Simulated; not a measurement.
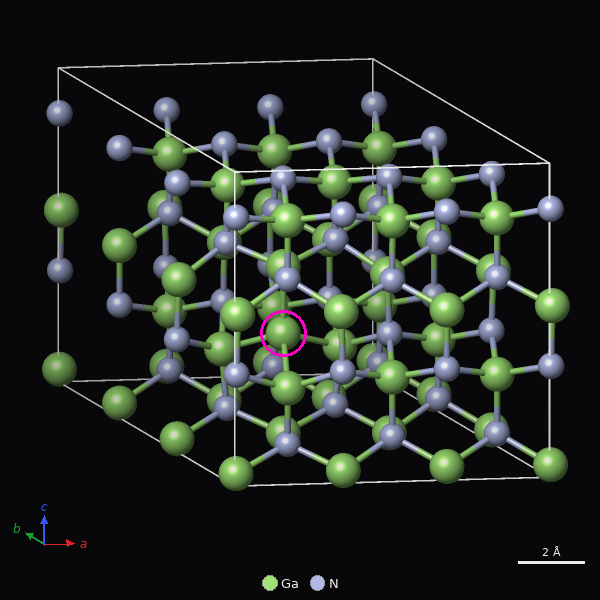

An orthographic ball-and-stick view of the structure, from a general direction. The frame is the supercell; atoms at its boundary are shown with their periodic copies. The host is GaN, in a cell of 72 sites, and the cell carries a charge of -1. A ring marks the defect's site.

> Spot the defect.

Gallium on a nitrogen site (an antisite). It is bonded to four Ga in a distorted tetrahedral arrangement at about 2.2 to 2.3 Å.

All computed values are from DFT PBE, scalar-relativistic, plane waves, PAW. Settings: wavefunction cutoff 420 eV, k-grid 1×1×1, Gaussian smearing of 0.01 eV, collinear spins.

> Does the defective cell carry a moment?

Yes, a net moment of 3.0 μB per cell in this solution.

The atoms were relaxed in the host's cell with DFT PBE, scalar-relativistic, plane waves, PAW.

Run time: the PBE relaxation behind this (72 atoms in its input) took 58 s of wall time on 4 threads of Arm Neoverse V2, with a peak memory of 2.1 GiB. The machine was shared, and the program was a development build.
